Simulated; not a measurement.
Start from this file.

```
CELL_PARAMETERS angstrom
2.51214 0.00000 0.00000
-1.25607 2.17558 0.00000
0.00000 0.00000 8.36122
ATOMIC_POSITIONS crystal
B 0.00000 0.00000 0.00000
B 0.33333 0.66667 0.50000
N 0.33333 0.66667 0.00000
N 0.66667 0.33333 0.50000
```

### Work out the structure from the coordinates.

The compound is BN. Symmetry: P-6m2 (No. 187), primitive hexagonal lattice. Counting shared atoms by their share gives 2 B, 2 N, or 4 atoms. About every B there are three N in a trigonal planar arrangement at 1.45 Å. The N atoms are each bonded to three B in a trigonal planar arrangement at 1.45 Å. The contacts within bonding distance build BN layers parallel to (001).

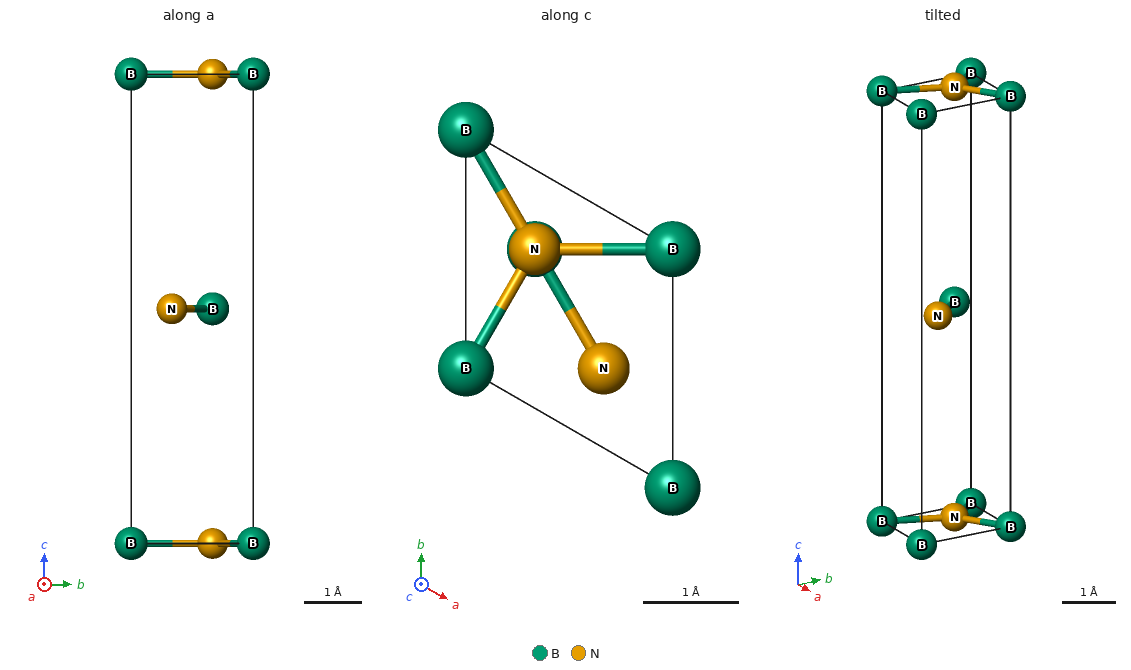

Ball-and-stick drawing of the structure, looking along the a axis, along the c axis and slightly off an axis. Atoms at the boundary of the conventional unit cell (the box) are drawn once for each face, edge or corner they touch.

Provenance: a structure listed in the Materials Project. The geometry was optimised with DFT PBE, scalar-relativistic, plane waves, PAW.

Cost: a run of the PBE cell relaxation behind this (4 atoms in its input) took 7.6 s of wall time on one thread of Arm Neoverse V1, with a peak memory of 0.32 GiB. Command: `dft run input.yaml --threads 1 --pin off --max-ram 2560MiB --backend cpu --events-out ev --progress --plain --runs-dir out`. The host was shared with other jobs. The program was a development build.
